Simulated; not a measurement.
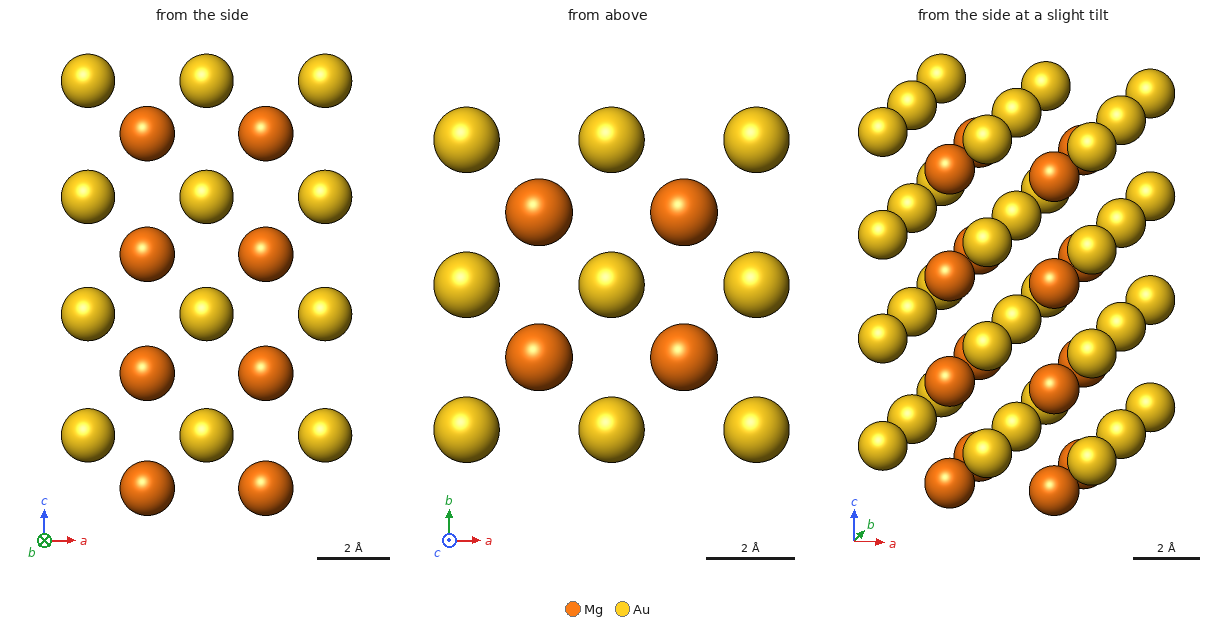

A spheres-only picture of a periodic slab, seen from the side, from above and from the side at a slight tilt. The surface normal points up in side views; the vacuum is left out. 2×2 cells are drawn in the plane, with atoms at the edges repeated.

The cell holds 4 Mg, 4 Au. The slab was cut from bulk MgAu (Pm-3m).

Q: Which atoms form the outer planes?

A: The top face ends in Au, the bottom face in Mg. The faces differ, so the slab can carry a dipole.

Q: How far does the slab extend along the normal?

A: About 11 Å from the lowest to the highest atom.

Q: What layers make up the slab, from top to bottom?

A: Eight planes: Au / Mg / Au / Mg / Au / Mg / Au / Mg.

Q: Give the Miller indices of the face.

A: (1 0 0).

Results below were computed with DFT PBE, scalar-relativistic, plane waves, PAW; the settings were an energy cutoff of 420 eV, the zone sampled with 11×11×1 points, Gaussian smearing of 0.1 eV, no spin polarisation.

Q: How much energy takes an electron from the Fermi level to the vacuum on each side?

A: 4.73 eV at the top and 3.34 eV at the bottom.

The model was built from a structure as deposited in the Crystallography Open Database, from which, or from its relaxed cell, a slab was cut. The atoms were relaxed in a fixed cell with DFT PBE, scalar-relativistic, plane waves, PAW.

The PBE relaxation behind this (8 atoms in its input) took 1.7 min of wall time on 2 threads of Arm Neoverse V1, with a peak memory of 0.71 GiB. The command was `dft run input.yaml --threads 2 --pin off --max-ram 5632MiB --backend cpu --events-out ev --progress --plain --runs-dir out`. The host was shared, so the time is rough. The program was a development build.
